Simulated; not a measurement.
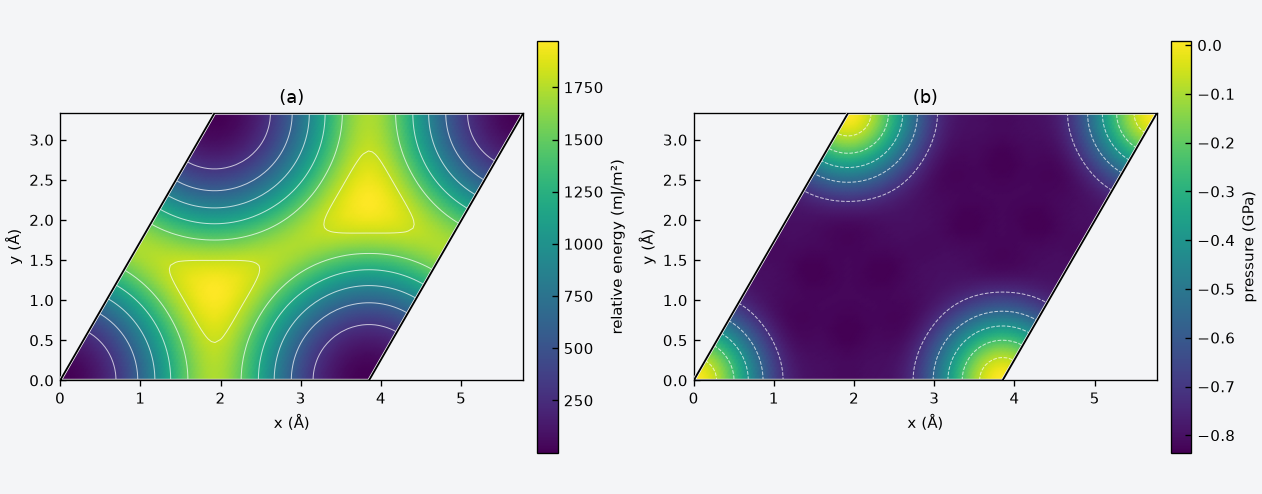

Si (P6_3/mmc, No. 194; 8 atoms in the cell). Gamma surface: rigid slide across a plane, one fault a cell; the plane is (0 0 1) of the conventional cell. Places are given modulo a cell vector. The map is drawn in real space over the plane of the slide. Nothing is relaxed (rigid halves, spacing across the cut fixed). The scan uses a 12 × 12 grid; 19 points were computed and 125 follow by symmetry. Energies: mJ/m², counted from the lowest grid point. The band gap closes in part of the range. Computed with DFT PBE, scalar-relativistic, plane waves, PAW. Settings: cutoff 420 eV, k-mesh 10×10×3 in the order of the run's cell vectors, gaussian smearing 0.05 eV, no spin polarisation.

Panel (a) is the energy and panel (b) the computed pressure on the same grid.

The picture shows a smooth colour map with a few white contour lines, the outline of one cell of the plane. Between grid points the surface is interpolated.

How does the pressure vary over the map, and what is it at the lowest grid point?

It runs from −0.83 GPa at (2/12, 5/12) of the cell vectors to 0.01 GPa at (0/12, 0/12) of the cell vectors. At the lowest grid point, (0/12, 0/12) of the cell vectors, it is 0.01 GPa.

```csv
"slide along a2 ↓, slide along a1 →",0/12,1/12,2/12,3/12,4/12,5/12,6/12,7/12,8/12,9/12,10/12,11/12
11/12,−0.10,−0.10,−0.29,−0.55,−0.74,−0.81,−0.81,−0.81,−0.81,−0.74,−0.55,−0.29
10/12,−0.36,−0.29,−0.36,−0.55,−0.72,−0.81,−0.82,−0.83,−0.82,−0.81,−0.72,−0.55
9/12,−0.63,−0.55,−0.55,−0.63,−0.74,−0.81,−0.82,−0.82,−0.82,−0.82,−0.81,−0.74
8/12,−0.78,−0.74,−0.72,−0.74,−0.78,−0.81,−0.82,−0.82,−0.82,−0.82,−0.82,−0.81
7/12,−0.80,−0.81,−0.81,−0.81,−0.81,−0.80,−0.81,−0.83,−0.82,−0.82,−0.83,−0.81
6/12,−0.81,−0.81,−0.82,−0.82,−0.82,−0.81,−0.81,−0.81,−0.82,−0.82,−0.82,−0.81
5/12,−0.80,−0.81,−0.83,−0.82,−0.82,−0.83,−0.81,−0.80,−0.81,−0.81,−0.81,−0.81
4/12,−0.78,−0.81,−0.82,−0.82,−0.82,−0.82,−0.82,−0.81,−0.78,−0.74,−0.72,−0.74
3/12,−0.63,−0.74,−0.81,−0.82,−0.82,−0.82,−0.82,−0.81,−0.74,−0.63,−0.55,−0.55
2/12,−0.36,−0.55,−0.72,−0.81,−0.82,−0.83,−0.82,−0.81,−0.72,−0.55,−0.36,−0.29
1/12,−0.10,−0.29,−0.55,−0.74,−0.81,−0.81,−0.81,−0.81,−0.74,−0.55,−0.29,−0.10
0/12,0.01,−0.10,−0.36,−0.63,−0.78,−0.80,−0.81,−0.80,−0.78,−0.63,−0.36,−0.10
```

PAW datasets: the set soft_1.

Timing: the run behind this (8 atoms in its input) took 13 min (wall time) on 2 threads of Arm Neoverse N1. Command: `dft run input.yaml --threads 2 --pin off --max-ram 4096MiB --backend cpu --events-out ev --progress --plain --runs-dir out`. The host was shared, and the program was a development build.
